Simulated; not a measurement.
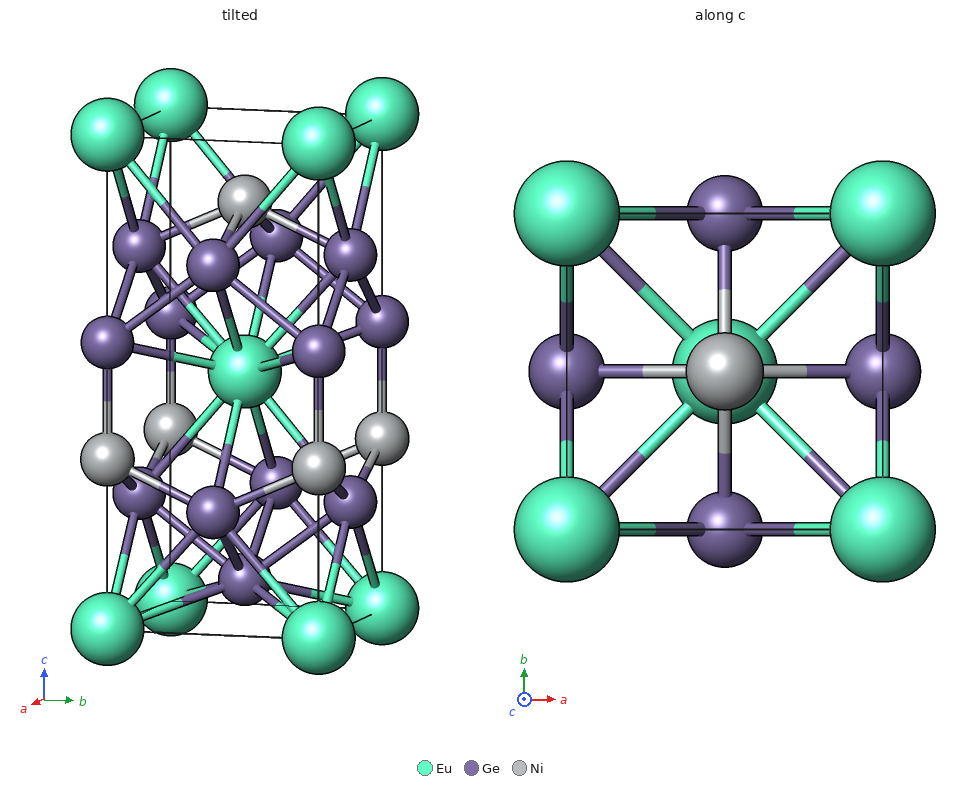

This ball-and-stick model is shown slightly off an axis and along the c axis. Thin lines show the conventional unit cell, with boundary atoms drawn in all their periodic places.

Work out the formula from the picture.

EuNiGe₃. The cell holds 2 Eu, 2 Ni, 6 Ge, counting shared atoms by their share.

Identify the Bravais lattice.

Body-centred tetragonal.

Which space group does it belong to?

I4mm (No. 107), with Eu on 2a, Ge on 4b, Ge on 2a and Ni on 2a.

The starting point was a structure listed in the Materials Project. Earlier steps of the study, as a rule a relaxation of our own, may have changed the cell and positions, so they can lie some per cent off the listed ones. It was set up as input for a calculation with the program.

The run behind this (5 atoms in its input, 3 SCF iterations) was stopped at its time limit after 7.8 min of wall time on 4 threads of Arm Neoverse V1, with a peak memory of 5.1 GiB. The host was shared, so the time is rough. The program was a development build.
